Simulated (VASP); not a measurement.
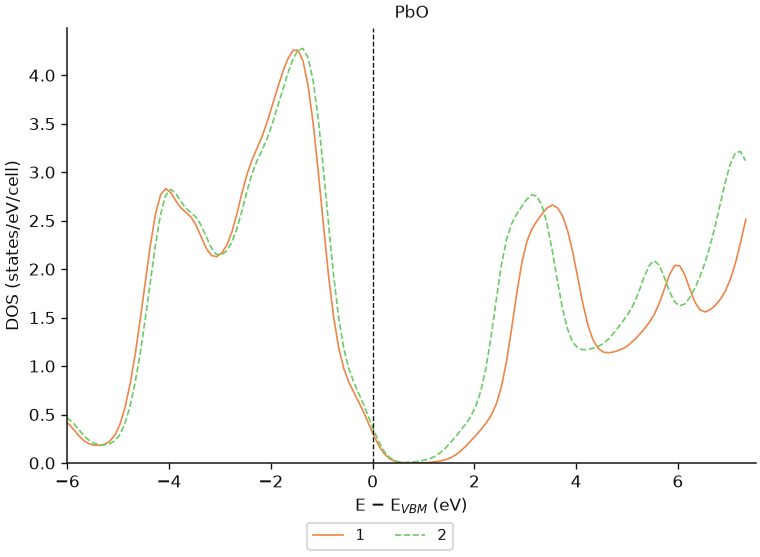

Total densities of states of PbO, space group P4/nmm, 4 atoms in the cell (a = 3.990 Å, c = 5.010 Å (tetragonal axes)), by two methods on the same cell. The DOS curves are built from the levels of the k mesh with Gaussians 0.55 eV wide, which also blur the band edges; ripples of that width can come from the mesh. Each is counted from its own valence-band top.

Q: Which curve is which? The methods: r2SCAN, PBEsol.

A: 1 is r2SCAN; 2 is PBEsol. r2SCAN gives a gap of 1.46 eV and PBEsol gives a gap of 1.09 eV.

Settings. r2SCAN: VASP PAW PBE potentials, release 64 (Pb_d, O), no spin polarisation, no spin-orbit coupling, 8×8×6 k mesh, 520 eV cutoff, Gaussian smearing of 0.02 eV (VASP). PBEsol: VASP PAW PBE potentials, release 64 (Pb_d, O), no spin polarisation, no spin-orbit coupling, 8×8×6 k mesh, 520 eV cutoff, Gaussian smearing of 0.02 eV (VASP).

Gaps are the smallest over all k points computed. The PAW data sets were made with another functional. Spin-orbit coupling is left out, which matters for Pb.

Wall times with 4 atoms in the input: PBEsol band structure, 1.9 min; r2SCAN band structure, 7.3 min. They ran on one MPI rank of Intel Xeon 6975P-C (Granite Rapids). Launch command: `mpirun -np 1 vasp_std > vasp.out`. This isn't a like-for-like benchmark. The hosts were shared with other jobs, which can slow a run.
